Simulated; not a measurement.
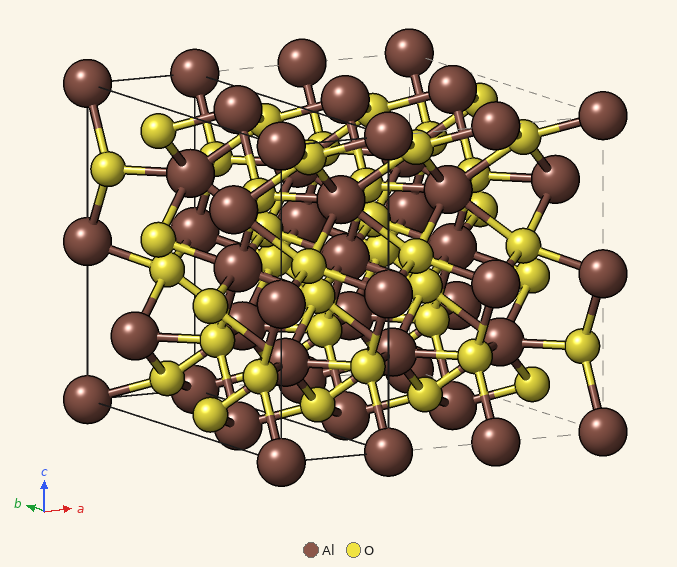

An orthographic ball-and-stick view of the structure, from a general direction. A block of 3×1×1 cells is shown, with one conventional unit cell in solid outline. Cell: a = 2.648 Å, b = 8.848 Å, c = 6.977 Å, α = 90.00°, β = 90.00°, γ = 90.00°.

Explain the picture.

- The formula is Al2O3.
- Space group Cmcm (No. 63), lattice base-centred orthorhombic.
- The cell has 20 atoms, namely 8 Al, 12 O.
- Al is linked to six O at about 1.9 to 2.0 Å. Each O atom is coordinated by four Al at about 1.9 to 2.0 Å. Some metal-metal contacts may not be counted.
- The bonds build a three-dimensional framework.

The cell started as a structure listed in the Materials Project. What is shown is the relaxed result from the program, DFT r2SCAN, scalar-relativistic, plane waves, PAW.

Run time: a run of the r2SCAN cell relaxation behind this (10 atoms in its input) took 97 s of wall time on 2 threads of Intel Xeon Platinum 8124M (Skylake/Cascade Lake), with a peak memory of 0.87 GiB. The host was shared with other jobs. The program was a development build.
